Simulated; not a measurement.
## Run report: Cu, geometry relaxation (part 2 of 3)

Continued. System: Cu (defect cell, 17 atoms in the cell). Method: DFT PBE, scalar-relativistic, plane waves, PAW, no spin polarisation; cutoff 420 eV, 5×5×5 k-mesh, Gaussian smearing of 0.1 eV. The structure derives from a Materials Project entry. It belongs to a series of runs on one base structure; here: Cu interstitial, charge +0, atoms relaxed at the host's cell.

Geometry of the input (Å; fractional positions):
```
3.6298  3.6298  -3.6298
-3.6298  -3.6298  -3.6298
-3.6298  3.6298  3.6298
Cu 0.2424  0.7441  -0.0095
Cu 0.5000  0.5000  0.0000
Cu 0.7557  0.2566  -0.0010
Cu 0.7500  0.7500  0.5000
Cu 0.0159  0.7586  0.2594
Cu 0.2689  0.5267  0.2703
Cu 0.5000  0.2500  0.2500
Cu 0.7500  0.0000  0.2500
Cu 0.0000  0.0000  0.0000
Cu 0.5000  0.7500  0.7500
Cu 0.7289  0.4798  0.7309
Cu 0.0000  0.5000  0.5000
Cu 0.2500  0.2500  0.5000
Cu 0.5000  0.0000  0.5000
Cu -0.0088  0.2224  0.7213
Cu 0.2500  -0.0000  0.7500
Cu 0.0059  0.5044  0.0185
```

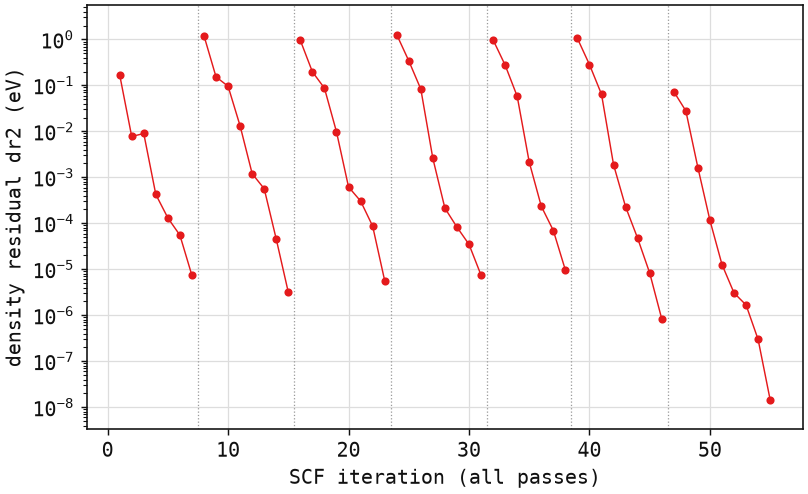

Fig. 1: Convergence of the self-consistent field: density residual dr2 against the SCF iteration. The dotted lines part the SCF passes of the relaxation: geometry steps, rejected trials and re-solves on a re-selected basis. The 7 passes take 7 to 9 iterations each, 55 in all.

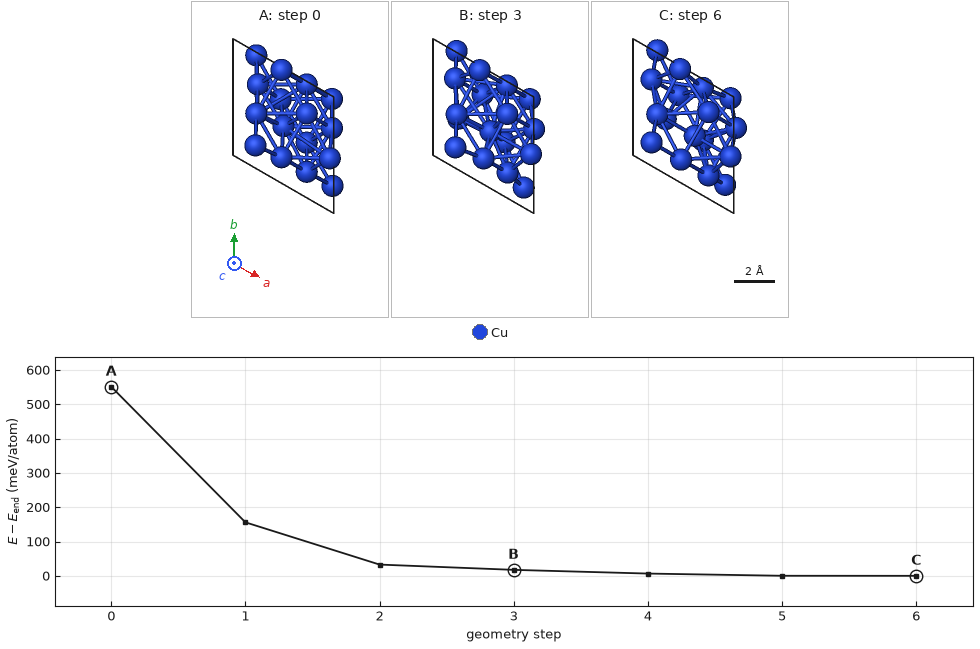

Fig. 2: Frames of the relaxation (ball-and-stick view of the cell of the calculation (origin shifted), along the c axis) above the curves, on which the letters mark them (the first geometry is step 0 here and step 1 in the log).

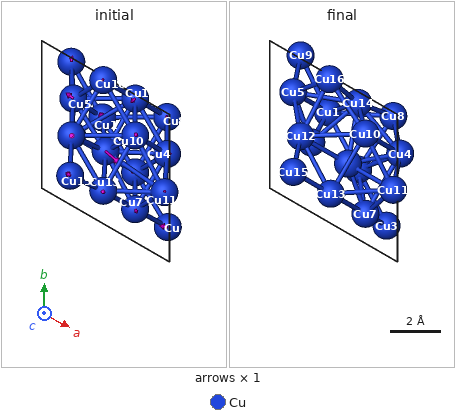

Fig. 3: Before (left) and after (right) the relaxation, at one scale (ball-and-stick view of the cell of the calculation (origin shifted), along the c axis). The pink arrows give the displacements, at true length. The largest move is that of Cu6, 0.92 Å. The lattice vectors keep their values. Among the contacts that change: Cu5–Cu6 2.490 → 3.676 Å, Cu1–Cu6 2.559 → 3.677 Å, Cu3–Cu6 2.637 → 3.675 Å, Cu6–Cu11 3.520 → 2.571 Å. New near contacts form: Cu6–Cu11 (3.52 → 2.57 Å). Near contacts open: Cu1–Cu6 (2.56 → 3.68 Å), Cu3–Cu6 (2.64 → 3.67 Å), Cu5–Cu6 (2.49 → 3.68 Å), Cu6–Cu15 (2.82 → 3.68 Å). After 6 geometry steps the energy has fallen by 551 meV per atom. The largest force component goes from 16 to 0.014 eV/Å. (Atoms are counted from 1 in the order of the input.)

```
SCF converged after 9 iterations
Free energy (F): -112624.112857 eV
Harris-Foulkes:  -112624.112857 eV  (|F-HF|=1.54e-8)
Internal energy: -112624.090304 eV  (E = F + TS)
E sigma→0 (E₀):  -112624.101580 eV
Entropy (-TS):   -0.022552 eV (-1.327 meV/atom)
Fermi energy:    17.876349 eV
--- Per-component energies (eV) ---
  E_band       = -5819.927716
  E_kinetic    = 5118.820815
  E_local      = -68145.241801  (includes V_loc(G=0)·N_el)
  E_nonlocal   = 6627.412720
  E_hartree    = 30113.656543
  E_xc         = -1532.652428
  E_vxc        = -1978.635240  (∫ρ·V_xc dr)
  E_paw        = -28263.216865  (= ΣΔE_a)
  E_vpaw       = -7669.606651  (= ΣTr[D̂ρ^β])
  E_aug_tail   = 0.004522  (compensation charges beyond the density's cutoff)
  E_ewald      = -56542.873811
  E_smearing   = -0.022552  (= −TS)
  E_closure    = 0.000000  (closes the sum)
  Σ components = -112624.112857   (vs F -112624.112857, Δ=0.00e0)
--- Forces (eV/Å), atoms counted from 1 ---
  atom   1  Cu     0.00087710     0.00521524     0.00035106
  atom   2  Cu     0.00092242    -0.00105200     0.00134790
  atom   3  Cu     0.00134242     0.00280416    -0.00147140
  atom   4  Cu     0.00119464     0.00478661    -0.00097045
  atom   5  Cu     0.00057627     0.00479781     0.00120928
  atom   6  Cu    -0.00169903    -0.01442706    -0.00192623
  atom   7  Cu    -0.00019417     0.00571241     0.00155065
  atom   8  Cu     0.00235088     0.00421162    -0.00175624
  atom   9  Cu    -0.00066527    -0.00153558    -0.00049079
  atom  10  Cu    -0.00090286     0.00508988     0.00163415
  atom  11  Cu    -0.00130185    -0.01335705    -0.00193829
  atom  12  Cu     0.00149883    -0.00119560     0.00074655
  atom  13  Cu     0.00107715     0.00611131    -0.00026024
  atom  14  Cu    -0.00057011    -0.00039232    -0.00033041
  atom  15  Cu    -0.00173420     0.00322679     0.00157211
  atom  16  Cu    -0.00114924     0.00413261     0.00336222
  atom  17  Cu    -0.00162004    -0.01414794    -0.00262689
  max |Σ_I F_I| component: 1.91e-5 eV/Å
--- Band table (eV; the first three rows and the last of 63) ---
  k-point 0: bands = ["-95.1735", "-95.1396", "-94.8991", "-94.8945", "-94.8802", "-94.8753", "-94.8753", "-94.8751", "-94.8751", "-94.8734", "-94.8692", "-94.8660", "-94.8226", "-94.7286", "-94.7285", "-94.7284", "-94.7282", "-52.7241", "-52.5611", "-52.5611", "-52.5352", "-52.5352", "-52.4962", "-52.3805", "-52.3561", "-52.3561", "-52.3484", "-52.3326", "-52.3007", "-52.2869", "-52.2869", "-52.2681", "-52.2681", "-52.2568", "-52.2466", "-52.2443", "-52.2421", "-52.2333", "-52.2333", "-52.2322",
      "-52.2251", "-52.2251", "-52.2237", "-52.2198", "-52.2072", "-52.2061", "-52.2061", "-52.2038", "-52.2038", "-52.2028", "-52.2028", "-52.1948", "-52.1895", "-52.1847", "-52.1641", "-52.1641", "-52.1062", "-52.1042", "-52.1041", "-52.1034", "-52.0991", "-52.0990", "-52.0958", "-52.0947", "-52.0947", "-52.0935", "-52.0935", "-52.0935", "8.0408", "12.1369", "12.2938", "12.4386", "12.4568", "12.4652", "12.5207", "12.5207", "12.5999", "12.7584", "12.7584", "12.7866",
      "12.7866", "12.8995", "12.9742", "13.0126", "13.2621", "13.3209", "13.3209", "13.3797", "13.5943", "13.5944", "13.6882", "13.7278", "13.7853", "13.7853", "13.8487", "13.9153", "13.9316", "14.0180", "14.0624", "14.0932", "14.0932", "14.1683", "14.1820", "14.1821", "14.2997", "14.3195", "14.3196", "14.3318", "14.4765", "14.6065", "14.6065", "14.6467", "14.6772", "14.6772", "14.7553", "14.7553", "14.8569", "14.8598", "14.9914", "14.9915",
      "15.0037", "15.0102", "15.0988", "15.2499", "15.2500", "15.2898", "15.3057", "15.3497", "15.3497", "15.3992", "15.4581", "15.5387", "15.5387", "15.5487", "15.6289", "15.6337", "15.6986", "15.7919", "15.8749", "15.8888", "15.8918", "15.8918", "15.9545", "15.9545", "15.9747", "16.0296", "16.0591", "16.1652", "16.1652", "16.1993", "16.2262", "16.2270", "16.4242", "16.4242", "16.8501", "17.1442", "17.1442", "17.2011", "17.2261", "17.2841",
      "17.2841", "17.2878", "17.4052", "17.4053", "17.4384", "17.4862", "19.1176", "19.1176", "20.0834", "23.3464", "24.4929", "24.6309", "26.2148", "26.2149", "26.6619", "27.1119", "27.1183", "27.1184", "27.2561", "27.3830", "27.4816", "27.4902", "27.5047", "27.5047", "27.7113", "27.9221", "27.9222", "28.0063", "28.3784", "28.3784", "28.4919", "28.5755", "28.6699", "28.6713"]
  k-point 1: bands = ["-95.1735", "-95.1396", "-94.8987", "-94.8950", "-94.8796", "-94.8753", "-94.8752", "-94.8751", "-94.8750", "-94.8742", "-94.8688", "-94.8662", "-94.8225", "-94.7286", "-94.7285", "-94.7284", "-94.7282", "-52.7242", "-52.5603", "-52.5602", "-52.5366", "-52.5362", "-52.4957", "-52.3759", "-52.3628", "-52.3553", "-52.3545", "-52.3189", "-52.2974", "-52.2951", "-52.2882", "-52.2665", "-52.2663", "-52.2567", "-52.2482", "-52.2469", "-52.2399", "-52.2378", "-52.2378", "-52.2312",
      "-52.2246", "-52.2220", "-52.2209", "-52.2187", "-52.2102", "-52.2068", "-52.2052", "-52.2044", "-52.2034", "-52.2018", "-52.1993", "-52.1939", "-52.1902", "-52.1857", "-52.1644", "-52.1639", "-52.1056", "-52.1043", "-52.1039", "-52.1037", "-52.0984", "-52.0982", "-52.0964", "-52.0954", "-52.0947", "-52.0945", "-52.0938", "-52.0936", "8.2814", "11.4059", "11.9030", "12.0251", "12.2628", "12.3293", "12.4140", "12.5555", "12.6770", "12.7821", "12.8720", "12.9139",
      "12.9790", "13.0137", "13.0947", "13.2128", "13.2677", "13.3387", "13.3606", "13.5222", "13.5278", "13.5787", "13.5960", "13.7454", "13.7696", "13.8504", "13.8800", "13.9219", "13.9907", "13.9991", "14.0505", "14.0995", "14.1392", "14.1707", "14.1991", "14.2248", "14.3014", "14.3238", "14.4015", "14.4258", "14.5960", "14.6015", "14.6225", "14.6463", "14.6855", "14.6962", "14.7017", "14.7809", "14.9038", "14.9504", "14.9734", "14.9988",
      "15.0174", "15.0820", "15.1686", "15.1943", "15.2272", "15.2611", "15.3272", "15.3338", "15.4075", "15.4416", "15.4613", "15.6090", "15.6283", "15.6517", "15.6661", "15.7047", "15.7098", "15.8083", "15.8454", "15.8835", "15.8948", "15.9092", "15.9145", "15.9366", "15.9753", "16.0205", "16.0437", "16.0664", "16.1196", "16.1454", "16.1472", "16.2014", "16.2395", "16.3244", "16.4322", "16.5754", "16.7348", "16.7902", "16.8300", "17.3083",
      "17.4467", "17.8274", "18.0030", "18.1175", "18.2206", "18.7547", "19.0589", "19.3437", "19.6860", "23.9301", "24.4395", "24.5002", "24.6836", "24.7456", "24.8125", "25.2426", "25.5922", "26.3957", "26.4854", "26.6932", "26.9910", "27.1942", "27.4167", "27.7056", "28.3089", "28.3702", "28.6279", "28.9728", "29.0024", "29.2772", "29.3864", "29.6791", "30.3218", "30.3246"]
  k-point 2: bands = ["-95.1735", "-95.1396", "-94.8977", "-94.8963", "-94.8781", "-94.8762", "-94.8753", "-94.8751", "-94.8750", "-94.8747", "-94.8679", "-94.8669", "-94.8225", "-94.7286", "-94.7285", "-94.7284", "-94.7282", "-52.7244", "-52.5606", "-52.5591", "-52.5380", "-52.5365", "-52.4961", "-52.3719", "-52.3664", "-52.3544", "-52.3539", "-52.3124", "-52.3078", "-52.2900", "-52.2895", "-52.2638", "-52.2626", "-52.2554", "-52.2524", "-52.2516", "-52.2434", "-52.2408", "-52.2358", "-52.2304",
      "-52.2269", "-52.2219", "-52.2184", "-52.2162", "-52.2076", "-52.2073", "-52.2054", "-52.2050", "-52.2027", "-52.2009", "-52.1972", "-52.1919", "-52.1914", "-52.1882", "-52.1646", "-52.1637", "-52.1048", "-52.1046", "-52.1044", "-52.1036", "-52.0980", "-52.0975", "-52.0974", "-52.0964", "-52.0947", "-52.0945", "-52.0944", "-52.0939", "8.9844", "10.0869", "11.5763", "11.7751", "12.0016", "12.0485", "12.5086", "12.6773", "12.7820", "12.8290", "12.9536", "13.0088",
      "13.0106", "13.0871", "13.1991", "13.2604", "13.3008", "13.3799", "13.4072", "13.4162", "13.5569", "13.6157", "13.6474", "13.7070", "13.7360", "13.8497", "13.8815", "13.9489", "13.9825", "14.0197", "14.1346", "14.1609", "14.1746", "14.1892", "14.2553", "14.3438", "14.3887", "14.4013", "14.4913", "14.5326", "14.5889", "14.6053", "14.6193", "14.6674", "14.7097", "14.7347", "14.7716", "14.8523", "14.8751", "14.9680", "15.0087", "15.0214",
      "15.0434", "15.0709", "15.1323", "15.2231", "15.2372", "15.2540", "15.2972", "15.3089", "15.3485", "15.4789", "15.4952", "15.5279", "15.5800", "15.6431", "15.6875", "15.7163", "15.7646", "15.8097", "15.8277", "15.8854", "15.8955", "15.9072", "15.9660", "15.9693", "15.9883", "15.9997", "16.0118", "16.0448", "16.1040", "16.1089", "16.1378", "16.1628", "16.2185", "16.2494", "16.2871", "16.3194", "16.4066", "16.4541", "16.4673", "17.5974",
      "17.7064", "18.1796", "18.3303", "18.8175", "19.1352", "19.1546", "19.5702", "20.9879", "21.0561", "22.1142", "22.1989", "22.5453", "22.8181", "22.8354", "24.8646", "25.2514", "25.5947", "25.7366", "26.1318", "26.7492", "26.8693", "27.5816", "27.8693", "27.9729", "28.1055", "28.8249", "28.9403", "29.0659", "29.1701", "29.6188", "29.6951", "30.3009", "30.6711", "30.6960"]
  k-point 62: bands = ["-95.1735", "-95.1396", "-94.8987", "-94.8951", "-94.8799", "-94.8753", "-94.8750", "-94.8749", "-94.8747", "-94.8742", "-94.8688", "-94.8665", "-94.8225", "-94.7286", "-94.7285", "-94.7284", "-94.7282", "-52.7240", "-52.5608", "-52.5591", "-52.5383", "-52.5359", "-52.4968", "-52.3717", "-52.3651", "-52.3622", "-52.3469", "-52.3119", "-52.3072", "-52.2953", "-52.2849", "-52.2665", "-52.2648", "-52.2543", "-52.2522", "-52.2501", "-52.2409", "-52.2383", "-52.2342", "-52.2310",
      "-52.2256", "-52.2233", "-52.2218", "-52.2190", "-52.2123", "-52.2075", "-52.2051", "-52.2040", "-52.2014", "-52.1980", "-52.1967", "-52.1918", "-52.1897", "-52.1891", "-52.1656", "-52.1633", "-52.1054", "-52.1048", "-52.1038", "-52.1033", "-52.0981", "-52.0978", "-52.0971", "-52.0965", "-52.0952", "-52.0946", "-52.0940", "-52.0932", "8.7523", "10.8326", "10.9021", "11.6514", "12.2943", "12.3618", "12.4650", "12.5452", "12.6973", "12.8052", "12.9672", "13.0092",
      "13.1035", "13.1407", "13.2080", "13.2924", "13.3212", "13.3497", "13.4410", "13.4541", "13.5429", "13.6233", "13.6521", "13.6937", "13.7812", "13.8147", "13.9327", "13.9407", "14.0178", "14.0754", "14.0862", "14.1360", "14.1942", "14.2069", "14.2683", "14.3339", "14.3491", "14.3719", "14.4153", "14.4994", "14.5114", "14.5564", "14.5639", "14.6165", "14.6862", "14.7223", "14.7953", "14.8362", "14.9096", "14.9692", "14.9830", "15.0272",
      "15.0516", "15.1499", "15.1715", "15.2205", "15.2397", "15.2834", "15.3278", "15.3610", "15.3966", "15.4084", "15.4607", "15.5461", "15.6009", "15.6372", "15.6524", "15.6841", "15.7153", "15.7938", "15.8281", "15.8349", "15.8588", "15.9142", "15.9161", "15.9584", "15.9851", "16.0089", "16.0204", "16.0463", "16.0530", "16.0867", "16.1176", "16.1513", "16.2107", "16.2208", "16.2825", "16.3486", "16.4419", "16.8179", "16.8579", "17.3202",
      "17.5157", "17.6706", "18.3956", "18.5298", "19.0133", "19.6008", "19.8788", "20.0920", "20.3328", "21.9856", "22.7758", "23.0088", "23.7842", "23.9696", "24.8026", "25.1621", "25.4549", "25.8268", "26.0468", "26.8512", "27.0254", "27.2681", "27.3811", "27.4992", "27.7314", "27.7676", "28.9726", "29.3643", "29.5285", "29.6043", "29.7988", "30.4679", "30.9556", "31.1335"]
```

The PBE relaxation behind this (17 atoms in its input) needed 15 min on 4 threads of Intel Xeon at 2.7 GHz, with a peak memory of 2.4 GiB. The command was `dft run input.yaml --threads 4 --pin off --max-ram 8192MiB --backend cpu --events-out ev --progress --plain --runs-dir out`. The machine was shared, so the time is rough. The program was a development build.
